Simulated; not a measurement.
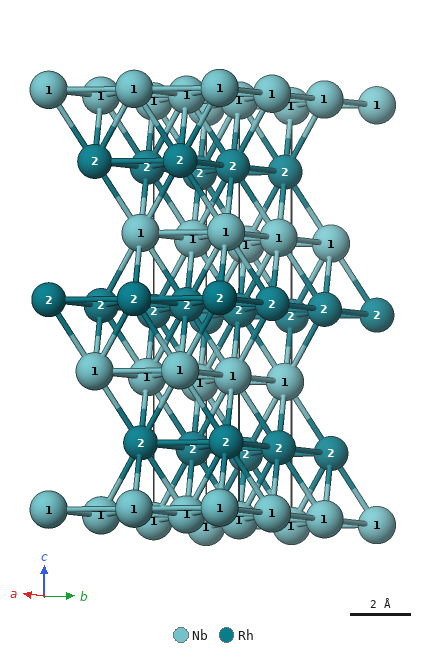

This is a symmetric starting cell of NbRh (made from another compound by putting Nb in place of Pd). Style: ball-and-stick. Shown: the conventional cell (3 times the calculation's cell), repeated 3 × 2 × 1 with one cell outlined, from a free direction. Lengths and directions refer to the drawn axes.

The calculation used DFT PBE, scalar-relativistic, plane waves, PAW. Settings: plane-wave cutoff 420 eV; k-point mesh 18 × 18 × 18; occupations gaussian; smearing width 0.1 eV; no spin polarisation.

The variant: The cell is strained by +8.5 % along c and +2.5 % across it (volume +14.1 %), the atoms keeping their fractional coordinates. No relaxation follows. The starting cell wasn't computed here and needn't be at equilibrium, so pressure and forces aren't due to the change alone.

**Predict the response.**

The pressure is −27.0 GPa (not all of it need come from the change, since the unchanged cell can be under pressure at this level too). The principal stresses (compression positive) are −33.6 GPa along c and −23.7 GPa across it. All forces vanish by symmetry. Some distances before and after: Nb–Rh 2.902 → 3.093 Å, Rh–Rh 2.906 → 2.980 Å, Nb–Nb 2.906 → 2.980 Å. The space group stays R-3m (No. 166).

Drawn alike, the variant:

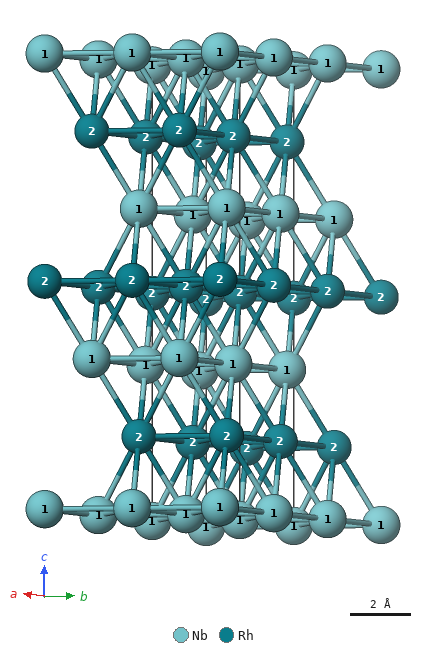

Time and hardware: the PBE single point behind this (2 atoms in its input) took 49 s (wall time) on one thread (processor not recorded). The command was `dft run input.yaml --threads 1 --pin off --max-ram 1331MiB --backend cpu --events-out ev --progress --plain --runs-dir out`. The program was a development build.
